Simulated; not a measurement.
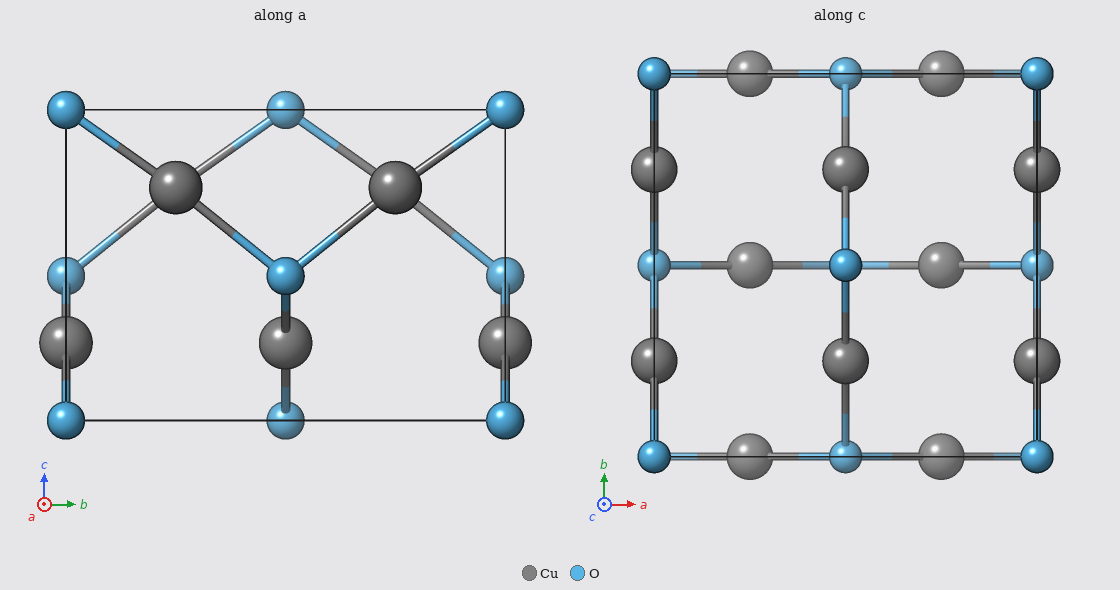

Shown here is a ball-and-stick view of the crystal, taken along the a axis and along the c axis. The frame is the conventional unit cell; atoms at its boundary are shown with their periodic copies.

Cu2O, space group Cmm2 (No. 35), a = 6.08 Å, b = 6.08 Å, c = 4.30 Å, α = 90.00°, β = 90.00°, γ = 90.00°.

Run with an electronic-structure code, DFT PBE, scalar-relativistic, plane waves, PAW and these settings: a plane-wave cutoff of 420 eV, k-points about 0.18 Å⁻¹ apart, Gaussian smearing of 0.05 eV, no spin polarisation.

**Classify it as metallic or gapped, with the value.**

A semiconductor at this level, with a gap of 0.45 eV on the k-mesh (the true edges may lie between mesh points, so the gap can be somewhat smaller).

**State the hydrostatic pressure.**

The computed pressure is 0.9 GPa (compressed: it would expand). The stress isn't hydrostatic: its largest component is 4.4 GPa in size.

The model was built from a structure as deposited in the Crystallography Open Database. The cell was then strained or its atoms displaced on purpose. A calculation with the program used it as input.

At this level of theory the run's own cell isn't at rest (force components up to 2.3 eV/Å), so its distances can differ from those at equilibrium, the more so the softer the solid.

The PBE single point behind this (6 atoms in its input) took 63 s on 2 threads of Intel Xeon at 2.5 GHz (Skylake/Cascade Lake), with a peak memory of 0.58 GiB. Launch command: `dft run input.yaml --threads 2 --pin off --max-ram 5120MiB --backend cpu --events-out ev --progress --plain --runs-dir out`. The host was shared, so the time is rough. The program was a development build.
